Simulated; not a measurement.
Read the following structure.

```
Pd Co O
1.0
     2.85947    0.00000    0.00000
    -1.42974    2.47637    0.00000
     0.00000    0.00000   17.97095
Pd Co O
3 3 6
Direct
  0.00000 0.00000 0.00000
  0.66667 0.33333 0.33333
  0.33333 0.66667 0.66667
  0.33333 0.66667 0.16667
  0.00000 0.00000 0.50000
  0.66667 0.33333 0.83333
  0.00000 0.00000 0.11215
  0.66667 0.33333 0.22118
  0.66667 0.33333 0.44548
  0.33333 0.66667 0.55452
  0.33333 0.66667 0.77882
  0.00000 0.00000 0.88785
```

**What would you see if this were drawn?**

The solid is CoPdO₂. The symmetry is that of R-3m (No. 166), on a rhombohedral (trigonal R) lattice. Type of structure: delafossite (3R) type. The cell holds 12 atoms (3 Co, 3 Pd, 6 O), Z = 3. The polyhedra are CoO6 octahedra; they share edges. Each Pd has two O in a linear arrangement at 2.02 Å. Co is linked to six O in a distorted octahedral arrangement at 1.92 Å. O bonds to three Co and one Pd in a distorted tetrahedral arrangement (1.92 Å to Co, 2.02 Å to Pd). Some metal-metal contacts may not be counted. The bonds build a three-dimensional framework.

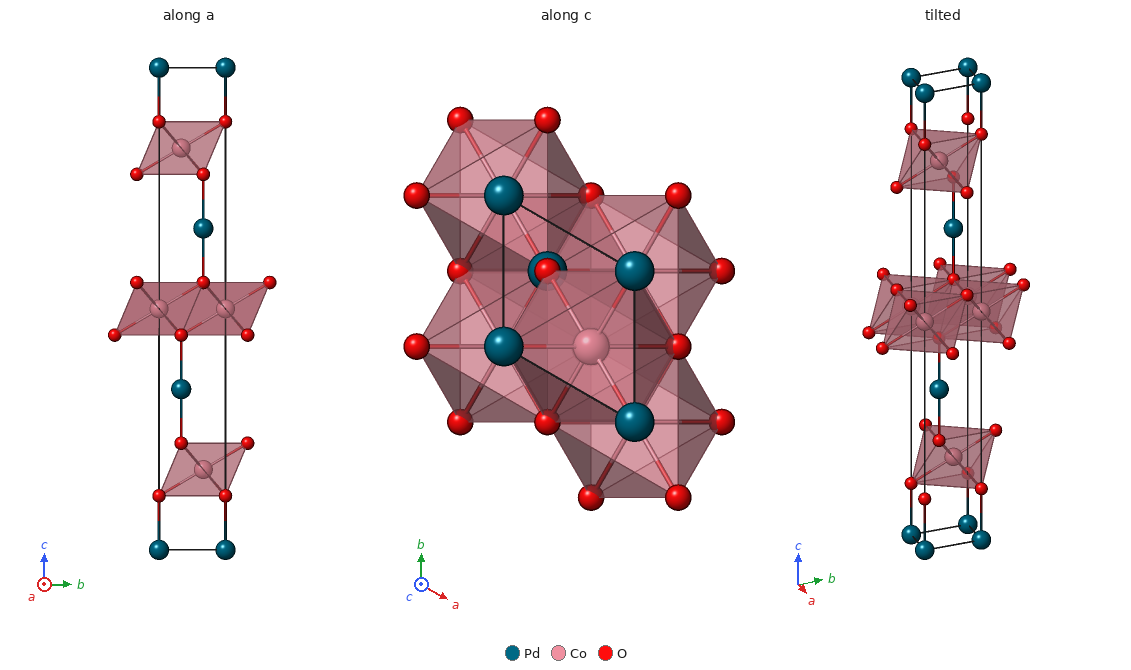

A polyhedral rendering, viewed along the a axis, along the c axis and slightly off an axis. The wireframe shows the conventional unit cell. Some neighbours outside the box are added. Colours: cobalt pink, palladium blue, oxygen red.

The structure is a structure as deposited in the Crystallography Open Database, scaled to 101.5 % of the listed volume; no relaxation was done. The program was used for an electronic-structure calculation on it.

The run behind this (8 atoms in its input) took 82 s (wall time) on one thread (processor not recorded). The program was a development build.
